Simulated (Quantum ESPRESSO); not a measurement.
# Run report: Ti, band-structure run (part 2 of 2)

Continued. System: Ti (Im-3m, 1 atom in the cell). Method: Kohn-Sham DFT of a periodic cell, PBEsol, PseudoDojo 0.4 SR PBEsol stringent, no spin polarisation (Quantum ESPRESSO 7.5); cutoff 1142.88 eV, 11×11×11 k-mesh, fermi-dirac of 0.05 eV. The structure derives from an entry of the Crystallography Open Database.

The program's output, continued:
```
   -43.4374 -20.0287 -19.6913 -19.6142  10.4950  12.3574  12.4725  15.4836
    15.7231  17.1288  24.7282  24.8827

          k = 0.3936 0.3149 0.2362 (  1549 PWs)   bands (ev):

   -43.4184 -20.0594 -19.7763 -19.6295  11.2086  12.2044  12.5253  15.5959
    15.8189  18.2604  22.4501  24.0216

          k = 0.4724 0.3936 0.2362 (  1554 PWs)   bands (ev):

   -43.4114 -20.0610 -19.8192 -19.6337  11.3146  12.1705  12.7801  15.6549
    15.8461  18.9972  21.1946  23.7136

          k = 0.0000-0.0787 0.2362 (  1538 PWs)   bands (ev):

   -43.4981 -19.7281 -19.6092 -19.5737   8.1533  13.4621  13.5445  14.4534
    14.6698  15.7731  28.0984  29.4355

          k = 0.4724 0.3149 0.3149 (  1556 PWs)   bands (ev):

   -43.4092 -20.0011 -19.8767 -19.6548  11.7009  12.1641  12.4178  15.7144
    15.8258  19.7038  21.6793  22.0071

          k =-0.0000-0.1575 0.3149 (  1550 PWs)   bands (ev):

   -43.4639 -19.9018 -19.6672 -19.5733   9.2091  13.1054  13.1105  14.7695
    15.2977  15.8753  25.8891  28.0239

          k = 0.0787-0.0787 0.3149 (  1540 PWs)   bands (ev):

   -43.4687 -19.8456 -19.6606 -19.6027   9.0424  13.1814  13.3824  14.4561
    15.0406  15.9380  27.1426  27.6081

          k =-0.0000-0.2362 0.3936 (  1555 PWs)   bands (ev):

   -43.4323 -20.0587 -19.7201 -19.5722  10.1461  12.7961  12.9176  15.0697
    16.0351  16.2158  23.4090  26.9876

          k = 0.0787-0.1575 0.3936 (  1549 PWs)   bands (ev):

   -43.4366 -19.9850 -19.7270 -19.6088  10.0655  12.6717  13.1626  14.6960
    15.8020  16.2382  24.8062  26.3539

          k =-0.0000-0.3149 0.4724 (  1550 PWs)   bands (ev):

   -43.4134 -20.1506 -19.7513 -19.5714  10.5193  12.6209  13.1853  15.1717
    16.4157  16.8586  21.6142  26.4020

          k = 0.0787-0.2362 0.4724 (  1551 PWs)   bands (ev):

   -43.4119 -20.0918 -19.7797 -19.6088  10.7459  12.5359  12.9461  14.9712
    16.1749  17.1537  22.4470  25.5407

          k = 0.1575-0.1575 0.4724 (  1557 PWs)   bands (ev):

   -43.4113 -20.0460 -19.8137 -19.6236  10.9370  12.2070  13.0736  14.9192
    15.9316  17.3572  23.7595  23.9237

          k =-0.7873-0.3149-0.3149 (  1550 PWs)   bands (ev):

   -43.4026 -20.1314 -19.7994 -19.6084  10.8911  12.7504  12.7538  15.0094
    16.4420  17.7620  21.2694  25.2045

          k =-0.7086-0.2362-0.3149 (  1556 PWs)   bands (ev):

   -43.3963 -20.0700 -19.8824 -19.6269  11.4213  12.1808  12.7343  15.2042
    16.0503  18.7318  21.6666  23.1816

          k =-0.6298-0.2362-0.2362 (  1553 PWs)   bands (ev):

   -43.3905 -19.9928 -19.9928 -19.6308  12.0271  12.0271  12.2543  15.6932
    15.6932  20.6087  20.6087  21.7566

          k = 0.3149 0.3149 0.3149 (  1559 PWs)   bands (ev):

   -43.4210 -20.0392 -19.7074 -19.7074  11.4546  12.1712  12.1712  15.7383
    15.7383  18.3377  23.9040  24.0597

          k = 0.3936 0.3936 0.3149 (  1550 PWs)   bands (ev):

   -43.4113 -19.9990 -19.8098 -19.7169  11.7869  12.0949  12.3838  15.7822
    15.8438  19.5998  21.7646  23.4440

          k = 0.0000 0.0000 0.3149 (  1553 PWs)   bands (ev):

   -43.4738 -19.7618 -19.6557 -19.6557   8.8445  13.7484  13.7484  13.8469
    14.5066  15.9944  28.0206  29.5566

          k = 0.4724 0.3936 0.3936 (  1559 PWs)   bands (ev):

   -43.4086 -19.8946 -19.8946 -19.7595  11.9804  12.2210  12.2210  15.8498
    15.8498  21.1858  21.1858  21.7583

          k =-0.0000-0.0787 0.3936 (  1550 PWs)   bands (ev):

   -43.4418 -19.8900 -19.7160 -19.6758   9.7911  12.9881  13.6332  14.1749
    15.1872  16.1633  26.3793  27.8786

          k =-0.0000-0.1575 0.4724 (  1544 PWs)   bands (ev):

   -43.4121 -20.0272 -19.7708 -19.6721  10.6426  12.4270  13.4049  14.5816
    16.1055  16.5839  23.7339  27.0220

          k = 0.0787-0.0787 0.4724 (  1550 PWs)   bands (ev):

   -43.4123 -19.9745 -19.7885 -19.7039  10.6111  12.3797  13.7045  14.4282
    15.7395  16.5949  25.2682  25.4240

          k =-0.0000-0.2362 0.5511 (  1546 PWs)   bands (ev):

   -43.3945 -20.1094 -19.8032 -19.6681  11.0001  12.3338  13.2632  14.6555
    16.7777  17.5255  21.6286  26.1450

          k = 0.0787-0.1575 0.5511 (  1546 PWs)   bands (ev):

   -43.3896 -20.0513 -19.8508 -19.7042  11.1963  11.9695  13.4877  14.8048
    16.2375  17.7561  22.7442  24.4319

          k =-0.7873-0.2362-0.2362 (  1548 PWs)   bands (ev):

   -43.3812 -20.0811 -19.8741 -19.7026  11.3214  11.9505  13.3393  14.8918
    16.5420  18.8356  21.1875  24.0218

          k =-0.7086-0.1575-0.2362 (  1547 PWs)   bands (ev):

   -43.3762 -20.0334 -19.9459 -19.7074  11.6117  11.6757  13.1777  15.4605
    16.0977  19.5403  21.8679  22.1491

          k =-0.0000-0.0000 0.4724 (  1545 PWs)   bands (ev):

   -43.4126 -19.9029 -19.7791 -19.7791  10.4889  12.4929  14.1946  14.1946
    15.2958  16.4444  26.6957  26.6958

          k =-0.0000-0.0787 0.5511 (  1541 PWs)   bands (ev):

   -43.3857 -19.9877 -19.8366 -19.7988  11.0194  11.8952  14.3027  14.5806
    15.9934  17.1438  24.1533  25.2528

          k =-0.0000-0.1575 0.6298 (  1555 PWs)   bands (ev):

   -43.3696 -20.0550 -19.8705 -19.7925  11.2414  11.5959  14.2506  14.7060
    16.6738  18.5936  21.7128  24.2975

          k = 0.0787-0.0787 0.6298 (  1556 PWs)   bands (ev):

   -43.3653 -20.0154 -19.9098 -19.8154  11.2127  11.4601  14.3363  15.2505
    16.3069  18.4597  23.0359  23.0715

          k =-0.7873-0.1575-0.1575 (  1564 PWs)   bands (ev):

   -43.3577 -20.0259 -19.9449 -19.8131  11.2472  11.3179  14.2674  15.5697
    16.4770  20.0229  21.1378  22.5566

          k =-0.0000-0.0000 0.6298 (  1565 PWs)   bands (ev):

   -43.3613 -19.9679 -19.8964 -19.8964  11.0596  11.3892  15.1667  15.1667
    16.0755  17.9656  23.6695  23.6695

          k =-0.0000-0.0787 0.7086 (  1557 PWs)   bands (ev):

   -43.3467 -20.0048 -19.9316 -19.9047  11.0084  11.0728  15.4257  15.5624
    16.5820  19.4907  21.7714  22.5914

          k =-0.7873-0.0787-0.0787 (  1554 PWs)   bands (ev):

   -43.3398 -19.9835 -19.9835 -19.9111  10.9208  10.9208  15.5094  16.4026
    16.4026  20.9733  20.9733  21.3841

          k =-0.0000-0.0000 0.7873 (  1557 PWs)   bands (ev):

   -43.3331 -19.9775 -19.9676 -19.9676  10.7742  10.7858  16.3725  16.3725
    16.5673  20.4066  21.3574  21.3574

     the Fermi energy is    12.7508 ev

!    total energy              =    -118.59245742 Ry
     estimated scf accuracy    <          6.1E-11 Ry
     smearing contrib. (-TS)   =      -0.00166053 Ry
     internal energy E=F+TS    =    -118.59079689 Ry

     The total energy is F=E-TS. E is the sum of the following terms:
     one-electron contribution =     -41.24540716 Ry
     hartree contribution      =      24.40917458 Ry
     xc contribution           =     -17.25879510 Ry
     ewald contribution        =     -84.49576921 Ry

     convergence has been achieved in   9 iterations

     Forces acting on atoms (cartesian axes, Ry/au):

     atom    1 type  1   force =     0.00000000    0.00000000    0.00000000

     Total force =     0.000000     Total SCF correction =     0.000000

     Computing stress (Cartesian axis) and pressure

          total   stress  (Ry/bohr**3)                   (kbar)     P=      -66.67
  -0.00045324   0.00000000  -0.00000000          -66.67        0.00       -0.00
  -0.00000000  -0.00045324   0.00000000           -0.00      -66.67        0.00
  -0.00000000   0.00000000  -0.00045324           -0.00        0.00      -66.67

=------------------------------------------------------------------------------=
   JOB DONE.
=------------------------------------------------------------------------------=
```

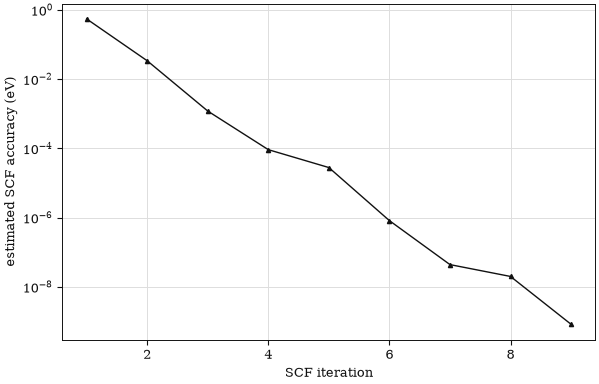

Fig. 1: Convergence of the self-consistent field: estimated SCF accuracy against the iteration. The field takes 9 iterations in all.

This output came from the following input.

Input:
```
&CONTROL
  calculation = 'scf'
  prefix = 'pwscf'
  outdir = './tmp'
  pseudo_dir = './pseudo'
  tprnfor = .true.
  tstress = .true.
  disk_io = 'low'
/
&SYSTEM
  ibrav = 0
  nat = 1
  ntyp = 1
  ecutwfc = 84
  nbnd = 12
  occupations = 'smearing'
  smearing = 'fd'
  degauss = 0.00367493
/
&ELECTRONS
  conv_thr = 2d-10
  electron_maxstep = 120
  mixing_beta = 0.5
/
ATOMIC_SPECIES
Ti    47.8670 Ti.upf
CELL_PARAMETERS bohr
  -3.1010405705    3.1010405705    3.1010405705
   3.1010405705   -3.1010405705    3.1010405705
   3.1010405705    3.1010405705   -3.1010405705
ATOMIC_POSITIONS bohr
Ti     0.0000000000    0.0000000000    0.0000000000
K_POINTS automatic
11 11 11 0 0 0
```

File bands.in:
```
&CONTROL
  calculation = 'bands'
  prefix = 'pwscf'
  outdir = './tmp'
  pseudo_dir = './pseudo'
  disk_io = 'low'
  verbosity = 'high'
/
&SYSTEM
  ibrav = 0
  nat = 1
  ntyp = 1
  ecutwfc = 84
  nbnd = 12
  occupations = 'smearing'
  smearing = 'fd'
  degauss = 0.00367493
/
&ELECTRONS
  conv_thr = 1d-08
  electron_maxstep = 120
  mixing_beta = 0.5
  diago_full_acc = .true.
  startingwfc = 'random'
/
ATOMIC_SPECIES
Ti    47.8670 Ti.upf
CELL_PARAMETERS bohr
  -3.1010405705    3.1010405705    3.1010405705
   3.1010405705   -3.1010405705    3.1010405705
   3.1010405705    3.1010405705   -3.1010405705
ATOMIC_POSITIONS bohr
Ti     0.0000000000    0.0000000000    0.0000000000
K_POINTS crystal
60
 0.0000000000  0.0000000000  0.0000000000 1
 0.0416666667 -0.0416666667  0.0416666667 1
 0.0833333333 -0.0833333333  0.0833333333 1
 0.1250000000 -0.1250000000  0.1250000000 1
 0.1666666667 -0.1666666667  0.1666666667 1
 0.2083333333 -0.2083333333  0.2083333333 1
 0.2500000000 -0.2500000000  0.2500000000 1
 0.2916666667 -0.2916666667  0.2916666667 1
 0.3333333333 -0.3333333333  0.3333333333 1
 0.3750000000 -0.3750000000  0.3750000000 1
 0.4166666667 -0.4166666667  0.4166666667 1
 0.4583333333 -0.4583333333  0.4583333333 1
 0.5000000000 -0.5000000000  0.5000000000 1
 0.4375000000 -0.4375000000  0.5000000000 1
 0.3750000000 -0.3750000000  0.5000000000 1
 0.3125000000 -0.3125000000  0.5000000000 1
 0.2500000000 -0.2500000000  0.5000000000 1
 0.1875000000 -0.1875000000  0.5000000000 1
 0.1250000000 -0.1250000000  0.5000000000 1
 0.0625000000 -0.0625000000  0.5000000000 1
 0.0000000000  0.0000000000  0.5000000000 1
 0.0000000000  0.0000000000  0.4444444444 1
 0.0000000000  0.0000000000  0.3888888889 1
 0.0000000000  0.0000000000  0.3333333333 1
 0.0000000000  0.0000000000  0.2777777778 1
 0.0000000000  0.0000000000  0.2222222222 1
 0.0000000000  0.0000000000  0.1666666667 1
 0.0000000000  0.0000000000  0.1111111111 1
 0.0000000000  0.0000000000  0.0555555556 1
 0.0000000000  0.0000000000  0.0000000000 1
 0.0227272727  0.0227272727  0.0227272727 1
 0.0454545455  0.0454545455  0.0454545455 1
 0.0681818182  0.0681818182  0.0681818182 1
 0.0909090909  0.0909090909  0.0909090909 1
 0.1136363636  0.1136363636  0.1136363636 1
 0.1363636364  0.1363636364  0.1363636364 1
 0.1590909091  0.1590909091  0.1590909091 1
 0.1818181818  0.1818181818  0.1818181818 1
 0.2045454545  0.2045454545  0.2045454545 1
 0.2272727273  0.2272727273  0.2272727273 1
 0.2500000000  0.2500000000  0.2500000000 1
 0.2708333333  0.1875000000  0.2708333333 1
 0.2916666667  0.1250000000  0.2916666667 1
 0.3125000000  0.0625000000  0.3125000000 1
 0.3333333333  0.0000000000  0.3333333333 1
 0.3541666667 -0.0625000000  0.3541666667 1
 0.3750000000 -0.1250000000  0.3750000000 1
 0.3958333333 -0.1875000000  0.3958333333 1
 0.4166666667 -0.2500000000  0.4166666667 1
 0.4375000000 -0.3125000000  0.4375000000 1
 0.4583333333 -0.3750000000  0.4583333333 1
 0.4791666667 -0.4375000000  0.4791666667 1
 0.5000000000 -0.5000000000  0.5000000000 1
 0.2500000000  0.2500000000  0.2500000000 1
 0.2083333333  0.2083333333  0.2916666667 1
 0.1666666667  0.1666666667  0.3333333333 1
 0.1250000000  0.1250000000  0.3750000000 1
 0.0833333333  0.0833333333  0.4166666667 1
 0.0416666667  0.0416666667  0.4583333333 1
 0.0000000000  0.0000000000  0.5000000000 1
```

Command:
```bash
OMP_NUM_THREADS=1 pw.x -in pw.in > pw.out
OMP_NUM_THREADS=1 pw.x -in bands.in > bands.out
```

Summary:

| quantity | value |
| --- | --- |
| outcome | converged |
| space group (tolerance 0.01 Å) | Im-3m (229) |
| electrons treated | 12 |
| free energy | −1613.5326 eV |
| Fermi energy | 12.751 eV |
| gap on the k-point mesh | none (metallic) |
| pressure | −6.67 GPa |
| largest force (length of the vector) | under 0.001 eV/Å |
| hardware | 1 thread of Arm Neoverse V2, 24 GiB of memory available, shared host |
| wall time | 14 s |
| peak memory | 0.09 GiB |

Notes:

The cell is under a tension of 6.7 GPa at this level, so it is not at its volume of zero pressure.
